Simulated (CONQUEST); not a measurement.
# A series of single points on WC

System: WC (P-6m2, 4 atoms in the cell).
Method: Kohn-Sham DFT of a periodic cell, PBE, PseudoDojo NC PBE, no spin polarisation (CONQUEST 1.3).

The 7 runs differ only in the geometry, by an even scaling of the cell at fixed fractional positions. The structure derives from an entry of the Crystallography Open Database.

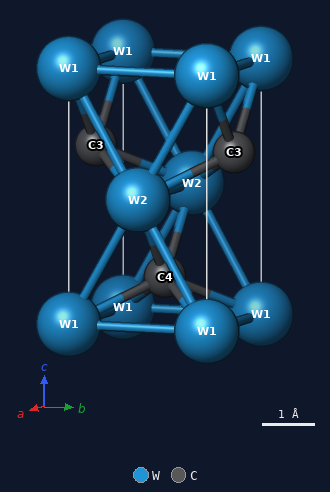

Figure 1. The structure of run 4 (ball-and-stick view of the cell of the calculation, seen slightly off an axis; atoms are numbered from 1 in the order of the input).

### Input of run 4
```
IO.Title WC
IO.Coordinates coords.dat
IO.FractionalAtomicCoords T
IO.Iprint 2
IO.Iprint_init 1
General.NumberOfSpecies 2
General.PseudopotentialType hamann
AtomMove.TypeOfRun static
AtomMove.FullStress T
Grid.PointsAlongX 32
Grid.PointsAlongY 32
Grid.PointsAlongZ 48
DM.SolutionMethod diagon
Diag.MPMesh T
Diag.GammaCentred T
Diag.MPMeshX 7
Diag.MPMeshY 7
Diag.MPMeshZ 4
Diag.kT 0.00183747
minE.SCTolerance 1e-6
SC.MaxIters 100
IO.AtomChargeOutput T
%block ChemicalSpeciesLabel
1 183.850 W
2 12.010 C
%endblock
```

Command:
```bash
Conquest
```

Lattice vectors (Å) and fractional positions of run 4:
```
   2.836600    0.000000    0.000000
   0.000000    2.906500    0.000000
   0.000000    0.000000    5.034206
W   0.000000  0.000000  0.000000
W   0.000000  0.500000  0.500000
C   0.500000  0.000000  0.666667
C   0.500000  0.500000  0.166667
```

Run 3 has the same physical settings and fractional positions; its lattice vectors (Å) are:
```
   2.817562    0.000000    0.000000
   0.000000    2.886993    0.000000
   0.000000    0.000000    5.000418
```

### Results, with one run withheld

```csv
run,volume per atom (Å³),"free energy per atom, from the lowest run given (meV)",pressure (GPa)
1,9.754,116.25,43.00
2,9.961,67.65,31.97
3,10.169,?,?
4,10.376,11.27,12.30
5,10.584,0.65,4.13
6,10.791,0.00,−3.13
7,10.999,8.67,−9.93
```

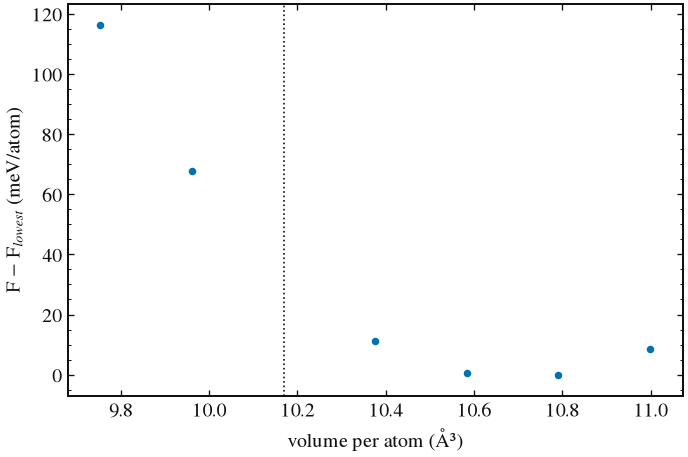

Figure 2. Free energy per atom of the runs given; the dotted line marks run 3.

What should run 3 give?

A cubic polynomial in V^(−2/3) (the Birch–Murnaghan form), fitted to the 6 runs given, misses them by at most 0.09 meV per atom. With x = V^(−2/3) − 0.20995 Å⁻², it reads F = 9.8118 + 5378.8 x + 6.8302e+05 x² + 1.1904e+06 x³ (meV per atom). At run 3 it gives 33.08 meV per atom, and the run itself gives 33.10. The slope of the fit gives a pressure −dF/dV of 21.59 GPa there, and the run prints 21.42 GPa. The two needn't agree exactly: the fit is approximate, and the printed stress carries an error of its own. The fit has its minimum at 10.698 Å³ per atom, where V d²F/dV² gives 378 GPa. Cell shape and fractional positions are held, so this is the stiffness under even scaling; the relaxed bulk modulus wasn't computed.

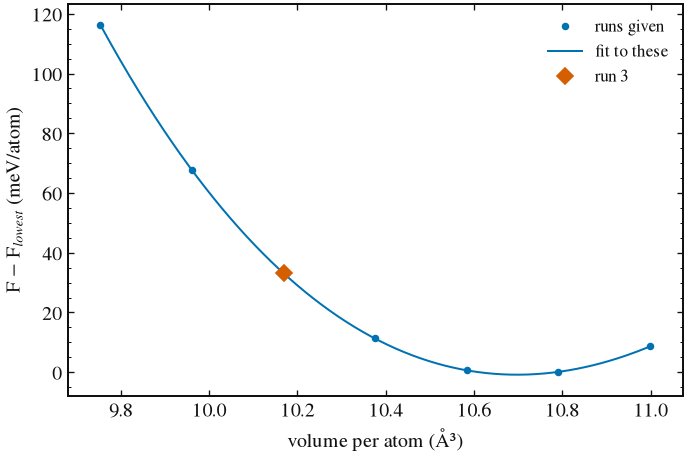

Figure 3. The fit and the withheld run.

### Some lines of the output (run 3)
```
[...]
          DFT Total Energy                 :      -163.603384424462377 Ha
          Free Energy (E-TS)               :      -163.727027117846177 Ha
          DFT Total Energy                 :      -163.726524475844087 Ha
          Free Energy (E-TS)               :      -163.727143368538691 Ha
          DFT Total Energy                 :      -163.726379909726234 Ha
          Free Energy (E-TS)               :      -163.726951805859130 Ha
          DFT Total Energy                 :      -163.726832596631652 Ha
          Free Energy (E-TS)               :      -163.726949210056858 Ha
          DFT Total Energy                 :      -163.726836054039637 Ha
          Free Energy (E-TS)               :      -163.726949566280098 Ha
          DFT Total Energy                 :      -163.726836739152304 Ha
      | Free Energy as E-TS      =      -163.726949566280098 Ha
      |* DFT total energy        =      -163.726836739152304 Ha
    force: Average pressure:     21.42231029 GPa
```

Notes: Spin–orbit coupling is left out, which matters for W. With a small basis of atomic orbitals these values can differ much from converged plane-wave results.

Timing: 7 timed runs behind this (PBE equation of state) needed 2 to 2.3 min of wall time each (median 2.1 min), on one thread of Intel Xeon Platinum 8375C (Ice Lake). The hosts were shared, so the times are rough.
